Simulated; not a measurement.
A series of calculations on TlF

## 1. A change

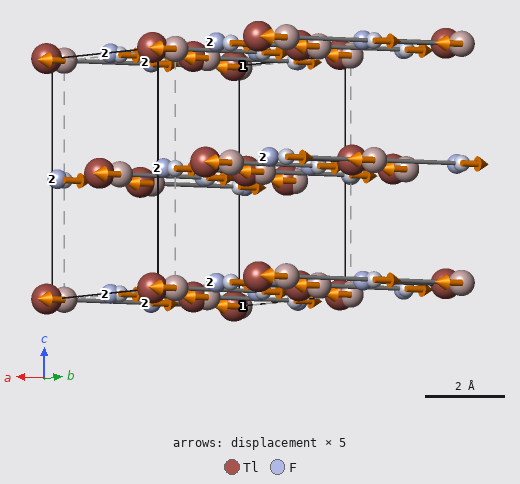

A symmetric starting cell of TlF, drawn pale, and a changed version of it, drawn solid. The orange arrows show how the atoms are displaced (without the part that the change of the cell carries along), magnified 5 times. Besides, the cell is strained by +7.0 % along a, +0.6 % along c, −4.7 % along b (volume +2.6 %). Style: ball-and-stick. Shown: the conventional cell (4 times the calculation's cell), repeated 1 × 2 × 1 with one cell outlined, from a free direction. Lengths and directions refer to the drawn axes.

Computed with DFT PBE, scalar-relativistic, plane waves, PAW. (plane-wave cutoff 420 eV; k-point mesh 8 × 8 × 8; occupations gaussian; smearing width 0.02 eV; no spin polarisation)

**How are the atoms displaced, and what does the calculation give?**

Atoms are displaced by 0.16 Å relative to the cell: F2 0.16 Å along −a, Tl1 0.16 Å along +a. No relaxation follows. The starting cell wasn't computed here and needn't be at equilibrium, so the pressure needn't be due to the change alone. The pressure is 3.6 GPa (not all of it need come from the change, since the unchanged cell can be under pressure at this level too). The principal stresses (compression positive) are 5.8 GPa along b, 5.2 GPa along a, −0.1 GPa along c. The largest forces, 0.27 eV/Å, act on Tl1 and F2; on Tl1 it points along −a. The forces point straight back along the displacements (cosine −1.00). Some distances before and after: F–Tl 2.590 → 2.449 to 3.091 Å. The space group (tolerance 0.01 Å) goes from Fmmm (No. 69) to Fmm2 (No. 42).

## 2. A change

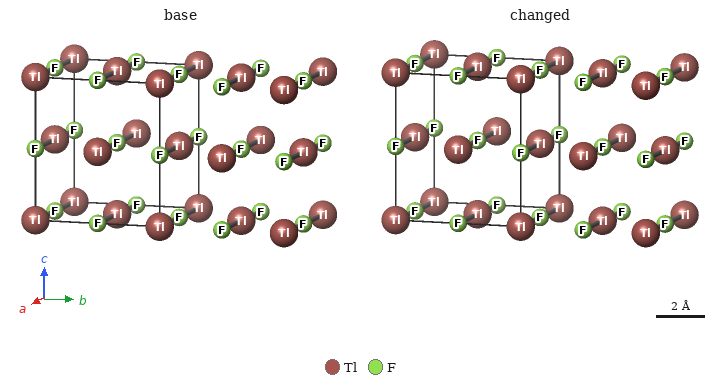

Left: a symmetric starting cell of TlF. Right: the same structure after one change, at the same scale. The picture is a ball-and-stick view of the conventional cell (4 times the calculation's cell), repeated 1 × 2 × 1 with one cell outlined, seen slightly off an axis. Lengths and directions refer to the drawn axes.

Level of theory: DFT PBE, scalar-relativistic, plane waves, PAW. (plane-wave cutoff 420 eV; k-point mesh 8 × 8 × 8; occupations gaussian; smearing width 0.02 eV; no spin polarisation)

**What distinguishes the right structure from the left one?**

The cell is strained by +3.0 % along c, +0.6 % along b, −0.6 % along a (volume +3.1 %), the atoms keeping their fractional coordinates. No relaxation follows. The starting cell wasn't computed here and needn't be at equilibrium, so the pressure needn't be due to the change alone.

**And its effect?**

The pressure is 3.2 GPa (not all of it need come from the change, since the unchanged cell can be under pressure at this level too). The principal stresses (compression positive) are 7.6 GPa along a, 2.7 GPa along b, −0.6 GPa along c. All forces vanish by symmetry. Among the bonded contacts that change: F–Tl 2.590 → 2.575 Å. The space group stays Fmmm (No. 69).

## 3. Distortion

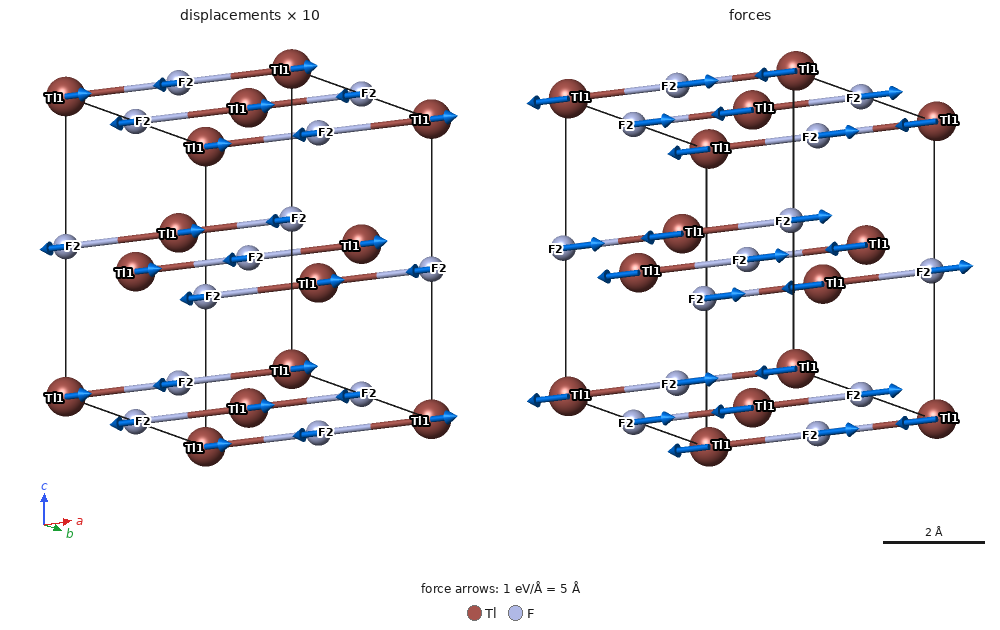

Left: a symmetric starting cell of TlF, with blue arrows for the displacements applied to it (without the part that the change of the cell carries along). Right: the displaced structure with the computed forces. Besides, the cell is strained by +0.7 % along a, +0.7 % along b, −0.8 % along c (volume +0.6 %). A ball-and-stick model of the conventional cell (4 times the calculation's cell), seen from a free direction. Lengths and directions refer to the drawn axes.

Level of theory: DFT PBE, scalar-relativistic, plane waves, PAW. Set-up: plane-wave cutoff 420 eV; k-point mesh 8 × 8 × 8; occupations gaussian; smearing width 0.02 eV; no spin polarisation.

Question: Where do the forces point?

Answer: Atoms are displaced by 0.06 Å relative to the cell: F2 0.06 Å along −a, Tl1 0.06 Å along +a. No relaxation follows. The starting cell wasn't computed here and needn't be at equilibrium, so the pressure needn't be due to the change alone. Among the bonded contacts that change: F–Tl 2.590 → 2.488 to 2.730 Å. The space group (tolerance 0.01 Å) goes from Fmmm (No. 69) to Fmm2 (No. 42). The pressure is 3.5 GPa (not all of it need come from the change, since the unchanged cell can be under pressure at this level too). The principal stresses (compression positive) are 7.4 GPa along a, 3.0 GPa along b, 0.2 GPa along c. The largest forces, 0.19 eV/Å, act on Tl1 and F2; on Tl1 it points along −a. The forces point straight back along the displacements (cosine −1.00).

Timing: 3 timed runs behind this (PBE single point; inputs of 2 atoms) needed 5.1 to 9.1 s of wall time each, on one thread (processor not recorded). Launch command: `dft run input.yaml --threads 1 --pin off --max-ram 1331MiB --backend cpu --events-out ev --progress --plain --runs-dir out`. The program was a development build.
